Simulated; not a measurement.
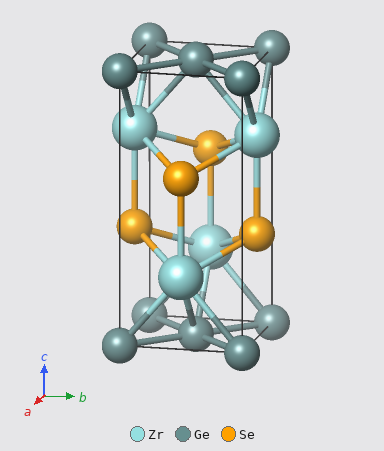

Structure drawing (ball-and-stick), viewed slightly off an axis. The conventional unit cell is drawn as a box.

ZrGeSe, PbFCl type, space group P4/nmm (No. 129), a = 3.730 Å, b = 3.730 Å, c = 8.392 Å, α = 90.00°, β = 90.00°, γ = 90.00°. It goes back to a structure as deposited in the Crystallography Open Database. Earlier steps of the study may have refined or changed the cell and positions. The program was used for an electronic-structure calculation on it.

This one geometry was computed with an electronic-structure code (DFT, plane waves, PAW) at four levels of theory: PBE, PBEsol, PBE with spin-orbit coupling and r2SCAN.

Which level gives the highest pressure at this volume, and what does that say about its equilibrium volume?

Answer. Highest: PBE (0.0 GPa) and PBE with spin-orbit coupling (0.0 GPa), which points to the largest equilibrium volume. Lowest, with the smallest volume: PBEsol (-4.4 GPa). Levels within 0.5 GPa of each other can't be told apart.

How does the band gap change with the level of theory?

Answer. All levels give a metal.

Collect the results in a table.

Answer.
| level | cutoff (eV) | k-mesh of the run's cell | gap (eV) | pressure (GPa) |
| --- | --- | --- | --- | --- |
| PBE | 420 | 10×10×4 | metal | 0.0 |
| PBEsol | 420 | 10×10×4 | metal | -4.4 |
| PBE with spin-orbit coupling | 420 | 10×10×4 | metal | 0.0 |
| r2SCAN | 500 | 10×10×4 | metal | -1.1 |

Gaps are taken on the k-mesh, the band path or extra points of each run.

Wall-clock times with 6 atoms in the input: PBEsol single point, 59 s; r2SCAN single point, 73 s; PBE single point with spin-orbit coupling, 2.4 min; PBE single point, 2.5 min. They ran on one thread of Arm Neoverse V1 (where recorded). The times give a sense of scale, and aren't a controlled comparison. Some hosts were shared, and the program was a development build.
